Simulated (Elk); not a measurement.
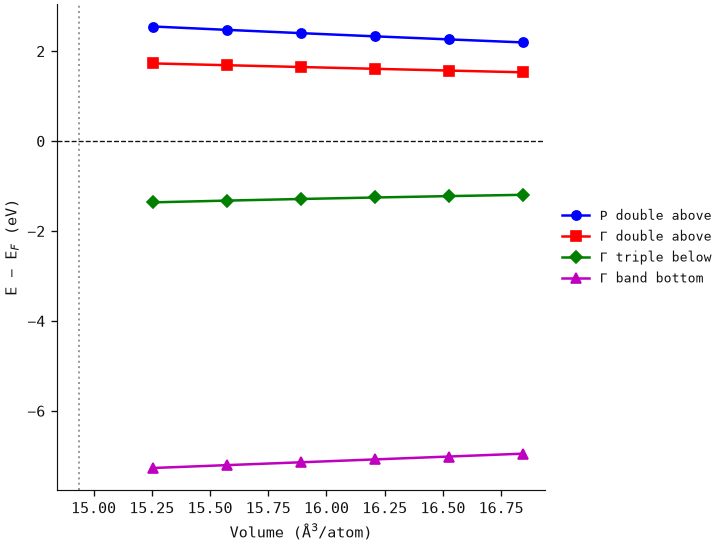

Levels at named k points against volume, from the Fermi level of each run. Each is named by its point, its degeneracy (spin aside) and its side of the Fermi level at the middle volume, where it is the nearest level on that side; the band bottom is the lowest valence level above the core-like shells. One run is left out (dotted line).

System: bcc Mo, space group Im-3m (No. 229), 1 atom in the primitive cell. The cell is scaled at fixed shape and fractional positions; at the middle volume, cubic a = 3.168 Å. Level of theory: LDA, all-electron APW+lo, no spin polarisation, no spin-orbit coupling, 12×12×12 k mesh, Fermi-Dirac smearing of 0.05 eV; code Elk.

| volume | P double above (eV) | Γ double above (eV) | Γ triple below (eV) | Γ band bottom (eV) |
| --- | --- | --- | --- | --- |
| 15.26 Å³/atom | 2.55 | 1.73 | −1.36 | −7.27 |
| 15.57 Å³/atom | 2.48 | 1.69 | −1.32 | −7.21 |
| 15.89 Å³/atom | 2.40 | 1.65 | −1.29 | −7.14 |
| 16.21 Å³/atom | 2.33 | 1.61 | −1.25 | −7.08 |
| 16.53 Å³/atom | 2.26 | 1.57 | −1.22 | −7.01 |
| 16.85 Å³/atom | 2.20 | 1.53 | −1.19 | −6.95 |

Question: Estimate the levels at 14.94 Å³/atom.

Answer: Fits against the logarithm of the volume give +2.62 eV for P double above, +1.77 eV for Γ double above, −1.39 eV for Γ triple below and −7.34 eV for Γ band bottom. The run gives +2.63, +1.77, −1.40 and −7.33 eV; the largest miss is 0.01 eV.

Question: How does the occupied bandwidth scale with volume?

Answer: The Fermi level lies 7.33 eV above the band bottom at the smallest volume and 6.95 eV at the largest, a power law of about V^−0.45.

The Fermi level is that of this mesh and smearing.

Cost: 7 timed runs behind this (LDA equation of state) needed 14 to 15 s of wall time each (median 15 s), on 2 threads of Arm Neoverse V2. Launch command: `OMP_NUM_THREADS=2 elk`. The hosts were shared with other jobs.
